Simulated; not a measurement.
System: Al₃GaN₄, space group Pm (No. 6).

Input of the run:
```
crystal:
  lattice:
    - [5.0435406786, 0.0, 2.22771e-05]
    - [0.0, 3.1303116401, 0.0]
    - [-0.003335944, 0.0, 5.4180897072]
  atoms:
    - { symbol: Al, position: [0.5002746593, 0.5, 0.1673499079] }
    - { symbol: Al, position: [0.0009213867, 0.5, 0.8348141576] }
    - { symbol: Al, position: [0.00109482, 0.0, 0.3316728959] }
    - { symbol: Ga, position: [0.4993998045, 0.0, 0.666203387] }
    - { symbol: "N", position: [0.1111632831, 0.0, 0.666321392] }
    - { symbol: "N", position: [0.1224511817, 0.5, 0.1671533993] }
    - { symbol: "N", position: [0.6251031585, 0.5, 0.8401896239] }
    - { symbol: "N", position: [0.6231907064, 0.0, 0.3262962363] }
basis:
  ecutwfc: 420
kpoints:
  mp_grid: { grid: [6, 8, 4] }
hamiltonian:
  xc: pbesol
scf:
  occupations: { method: fixed }
output:
  eigenvalues: true
phonons:
  method: dfpt
  dielectric: true
  rigid_motions: translations
  eigenvectors: true
```

Command:
```bash
dft run input.yaml --threads 4 --pin off --max-ram 12288MiB --backend cpu --events-out ev --progress --plain --runs-dir out
```

Computed with an electronic-structure code: harmonic phonon frequencies at the zone centre with atoms at rest in the given cell, without the long-range term of polar modes, the three translations left out, imaginary frequencies are negative; plane waves with PAW datasets, Γ-centred k mesh. Level: PBEsol, no spin polarisation.

```json
{"setting": "wave cutoff", "value": "420 eV"}
{"setting": "k mesh", "value": "6×8×4"}
{"setting": "occupations", "value": "fixed"}
{"setting": "pressure", "value": "0 GPa"}
{"setting": "phonon method", "value": "linear response"}
```

What does the calculation give for the zone-centre optical phonon frequencies (the three acoustic modes are left out)?

No frequency is imaginary, so the structure is stable to these displacements (zone-boundary modes weren't tested here). The highest mode lies at 724.7 cm⁻¹ (without the field of polar modes).

```json
{"frequency (cm⁻¹)": "171.1"}
{"frequency (cm⁻¹)": "196.9"}
{"frequency (cm⁻¹)": "221.2"}
{"frequency (cm⁻¹)": "244.0"}
{"frequency (cm⁻¹)": "306.8"}
{"frequency (cm⁻¹)": "350.0"}
{"frequency (cm⁻¹)": "414.6"}
{"frequency (cm⁻¹)": "487.1"}
{"frequency (cm⁻¹)": "510.9"}
{"frequency (cm⁻¹)": "577.3"}
{"frequency (cm⁻¹)": "590.5"}
{"frequency (cm⁻¹)": "599.6"}
{"frequency (cm⁻¹)": "629.9"}
{"frequency (cm⁻¹)": "639.4"}
{"frequency (cm⁻¹)": "646.0"}
{"frequency (cm⁻¹)": "651.7"}
{"frequency (cm⁻¹)": "666.6"}
{"frequency (cm⁻¹)": "666.7"}
{"frequency (cm⁻¹)": "703.0"}
{"frequency (cm⁻¹)": "708.8"}
{"frequency (cm⁻¹)": "724.7"}
```

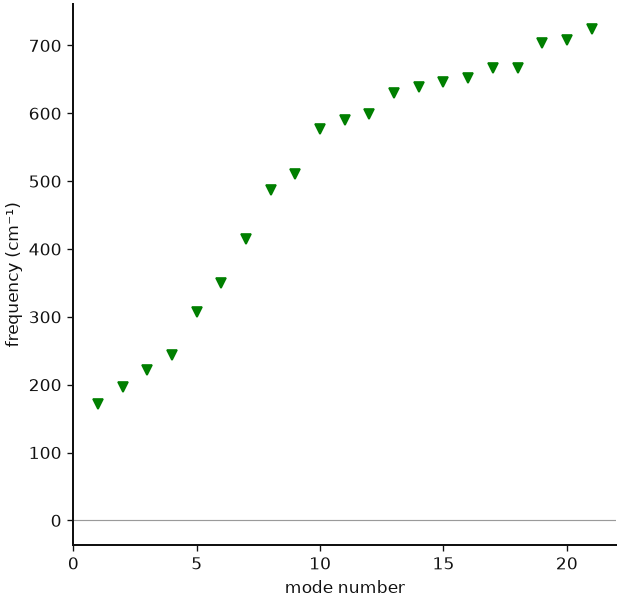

Limits of the calculation: response not fully shown to be converged on the k mesh.

The PBEsol phonon run behind this took 2.7 min on 4 threads of AMD EPYC 7R43 (Zen 3), with a peak memory of 1.4 GiB. The host was shared with other jobs. The program was a development build.
